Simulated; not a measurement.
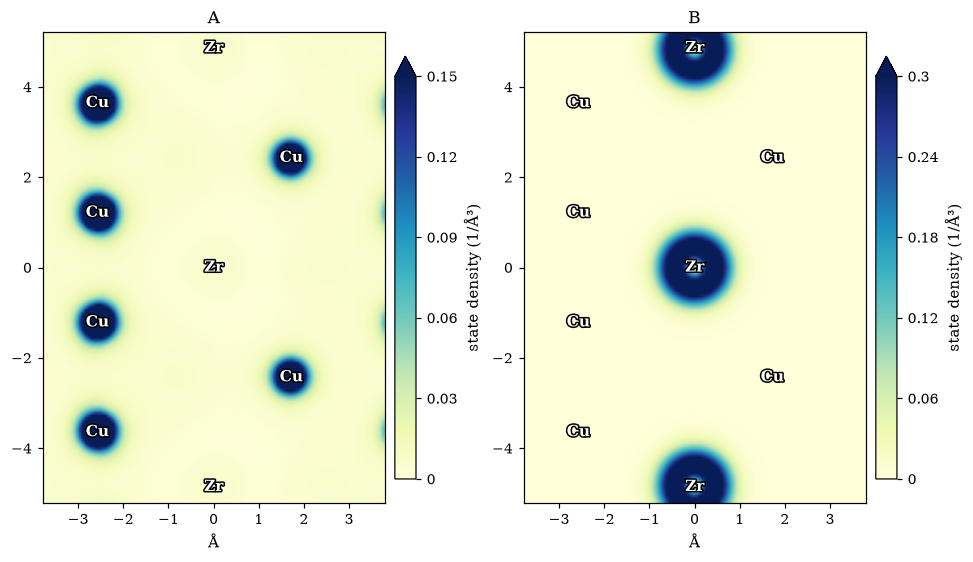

ZrCu5: densities of the states in two energy windows, on the (110) plane of the conventional cell.

Space group F-43m.

All numbers below come from DFT PBE, scalar-relativistic, plane waves, PAW.

Core electrons are frozen (PAW), so the fields are smoothed inside the atomic spheres.

The windows, about the Fermi level, are −27.44 to −27.37 eV and −5.9 to −3.0 eV. Which panel shows which?

Panel A: −5.9 to −3.0 eV, the middle third of the occupied valence band, mainly Cu 3d (85 %).
Panel B: −27.44 to −27.37 eV, a separate group of bands (semicore or deep states), mainly Zr 4p (over 95 %).
The characters are Löwdin shares on a minimal set of atomic orbitals.

Run time: 24 s on 2 threads of Arm Neoverse N1, on a shared host, peak memory 0.45 GiB.
